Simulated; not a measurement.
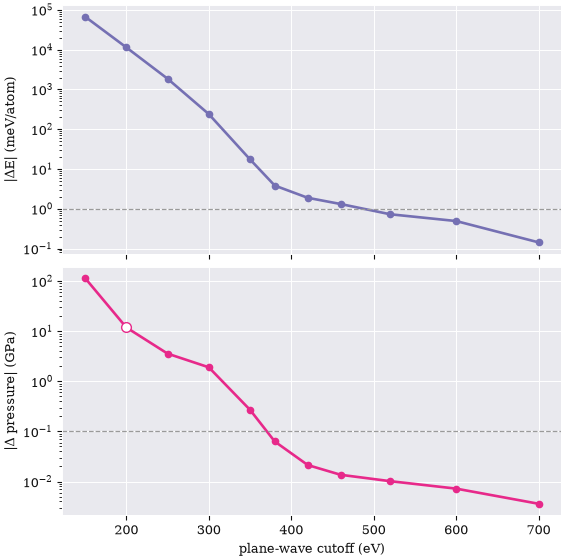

One cell, run at 12 values of the plane-wave cutoff (density cutoff scaled with it).
AlNi₃ (Fm-3m, 4 atoms in the cell); the program, DFT PBEsol, scalar-relativistic, plane waves, PAW; 14×14×14 k-mesh, Gaussian smearing of 0.1 eV, no spin polarisation.
ΔE is the free energy less its value at the largest setting, 850 eV.
Dashed lines or grey bands mark the tolerance: 1 meV/atom and 0.1 GPa.
On logarithmic panels, open markers lie below the reference value and filled ones above.
The pressure holds the program's Pulay correction for the finite basis; without it, low cutoffs would be much further off.
Values: 150 eV, 200 eV, 250 eV, 300 eV, 350 eV, 380 eV, 420 eV, 460 eV, 520 eV, 600 eV, 700 eV and 850 eV.

> From which setting is the free energy converged to 1 meV/atom?

The free energy is within 1 meV/atom of the largest setting's value from 520 eV on. It is off by 68000 meV/atom at 150 eV, 18 meV/atom at 350 eV and 1.3 meV/atom at 460 eV (always above it). The smaller bases give higher energies, which fall towards the limit as the basis grows.

> And the pressure, to 0.1 GPa?

The pressure is within 0.1 GPa of the largest setting's value from 380 eV on. It is off by 120 GPa at 150 eV, 3.6 GPa at 250 eV and 0.27 GPa at 350 eV.

Timing: 12 timed runs behind this (PBEsol single point; inputs of 4 atoms) took 7.1 to 53 s of wall time each (median 13 s), on one thread of Intel Xeon at 2.5 GHz (Skylake/Cascade Lake) or Intel Xeon at 2.7 GHz. Launch command: `dft run input.yaml --threads 1 --pin off --max-ram 2560MiB --backend cpu --events-out ev --progress --plain --runs-dir out`. The hosts were shared with other jobs. The program was a development build.
